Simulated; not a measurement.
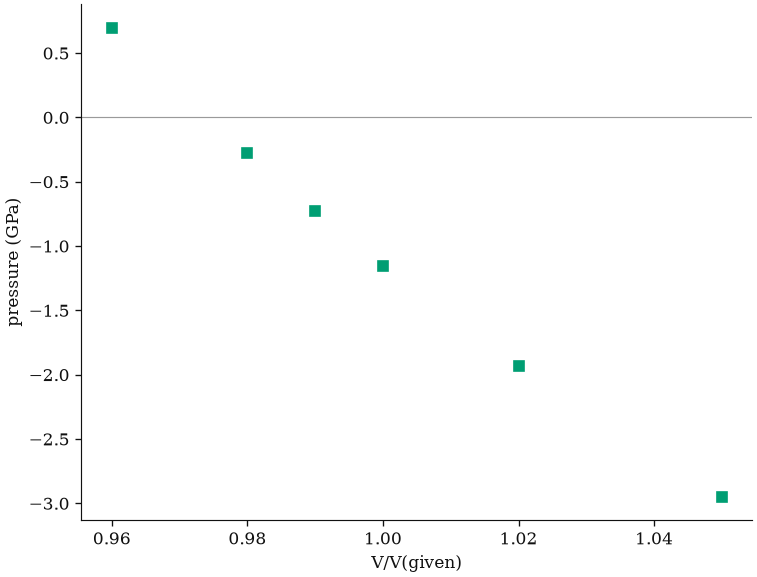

The plot gives the computed pressure against V/V(given).

Method: periodic Kohn-Sham DFT of a crystal at fixed atoms, scaled to the stated factor times the given cell; pressure positive in compression, energy less spherical unpolarised free atoms. Level: PBEsol.

For which of these solids was it computed?
A. BaTiO₃, P4mm (No. 99), 12.9 Å³/atom
B. BaTe, Fm-3m (No. 225), 39.7 Å³/atom
C. BaS, Fm-3m (No. 225), 32.6 Å³/atom

C, BaS: pressure from −2.947 GPa to 0.699 GPa. The others give: BaTe, pressure from −0.170 GPa to 4.744 GPa; BaTiO₃, pressure from −9.4 GPa to 7.9 GPa.

For BaS, limits of the calculation: PAW files made with PBE; no spin-orbit coupling on heavy atoms.

For BaTe, limits of the calculation: PAW files made with PBE; no spin-orbit coupling on heavy atoms.

For BaTiO₃, limits of the calculation: field gradient without spin-orbit coupling on heavy atoms; no spin-orbit coupling on heavy atoms; the atomic fractions, and in a volume scan the shape, are frozen while scaling, which makes layered, chain and framework solids too stiff.

Run times: 20 timed runs behind this (inputs of 2 to 5 atoms) took 3.5 to 48 s of wall time each (median 5.2 s), on 1 to 2 threads of various Arm Neoverse and Intel Xeon processors. The hosts were shared with other jobs. The program was a development build.
